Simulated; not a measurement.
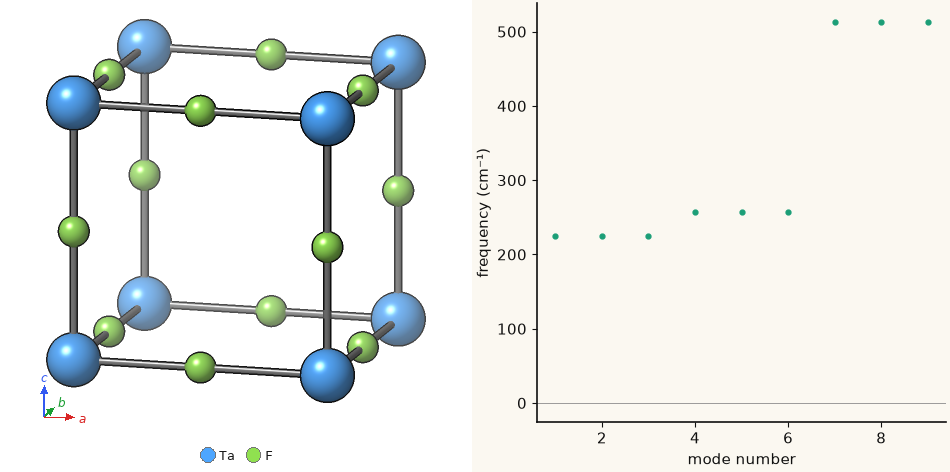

How it was computed, with an electronic-structure code: harmonic phonon frequencies at the zone centre with atoms at rest in the given cell, without the long-range term of polar modes, the three translations left out, imaginary frequencies are negative; plane waves with PAW datasets, Γ-centred k mesh. Level: PBEsol, no spin polarisation.

- wave cutoff: 420 eV
- k mesh: 10×10×10
- occupations: Fermi–Dirac
- smearing width: 0.15 eV
- volume relative to the relaxed cell: 1.02
- phonon method: linear response

Starting cell:
```cif
data_structure
_symmetry_space_group_name_H-M 'P 1'
_symmetry_Int_Tables_number 1
_cell_length_a 4.1078
_cell_length_b 4.1078
_cell_length_c 4.1078
_cell_angle_alpha 90.000
_cell_angle_beta 90.000
_cell_angle_gamma 90.000
_cell_volume 69.31
loop_
_atom_site_label
_atom_site_type_symbol
_atom_site_fract_x
_atom_site_fract_y
_atom_site_fract_z
_atom_site_occupancy
Ta1 Ta 0.00000 0.00000 0.00000 1
F1 F 0.50000 0.00000 0.00000 1
F2 F 0.00000 0.50000 0.00000 1
F3 F 0.00000 0.00000 0.50000 1
```

Figure. Zone-centre optical phonon frequencies (the three acoustic modes are left out) for TaF₃, space group Pm-3m (No. 221). The conventional cell is drawn beside the plot.

No frequency is imaginary, so the structure is stable to these displacements (zone-boundary modes weren't tested here). The highest mode lies at 512.4 cm⁻¹. The optical modes lie at 224.7 (×3), 257.1 (×3), 512.4 (×3) cm⁻¹.

Keep in mind: metal sensitive to the k mesh.

Cost: the PBEsol phonon run behind this took 1.9 min of wall time on one thread of Arm Neoverse V2, with a peak memory of 1.1 GiB. The command was `dft run input.yaml --threads 1 --pin off --max-ram 3072MiB --backend cpu --events-out ev --progress --plain --runs-dir out`. The host was shared with other jobs. The program was a development build.
